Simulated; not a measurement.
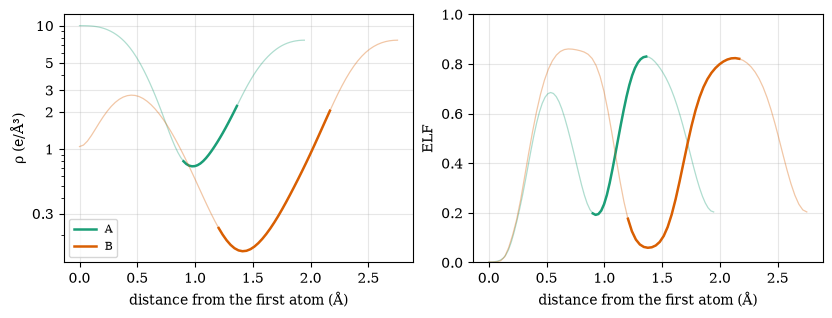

SrTiO$_{3}$. Valence charge density (pseudo) and ELF along straight lines between neighbouring atoms. Thin, pale parts lie inside the atomic spheres.

Space group Pm-3m; a cell that goes back to a database of computed crystals (as listed there, or changed since), not necessarily the ambient phase; computed without spin polarisation.

All numbers below come from DFT PBEsol, scalar-relativistic, plane waves, PAW.

The density is the valence pseudo-density of a PAW calculation; it isn't the true density close to the nuclei.

```
Sr Ti O
1.0
     3.89114    0.00000    0.00000
     0.00000    3.89114    0.00000
     0.00000    0.00000    3.89114
Sr Ti O
1 1 3
Direct
  0.00000 0.00000 0.00000
  0.50000 0.50000 0.50000
  0.50000 0.00000 0.50000
  0.50000 0.50000 0.00000
  0.00000 0.50000 0.50000
```

Which curve belongs to which contact (Sr–O and Ti–O)? The first atom named is at distance zero.

Answer. Curve A: Ti–O (1.95 Å): ρ is about 0.73 e/Å³ halfway; the ELF peaks at about 0.85 in the valence shell of O, 0.6 Å from its nucleus, and is about 0.20 at the midpoint; no shared electron pair shows on this line. Curve B: Sr–O (2.75 Å): ρ at the midpoint is about 0.15 e/Å³; the ELF is about 0.05 at the midpoint; a closed-shell, largely ionic contact.

The PBEsol cell relaxation behind this (5 atoms in its input) took 2.9 s on 8 threads of Arm Neoverse V1, with a peak memory of 0.42 GiB. The command was `dft run input.yaml --threads 8 --pin off --max-ram 16384MiB --backend cpu --events-out ev --progress --plain --runs-dir out`. The host was shared, and the program was a development build.
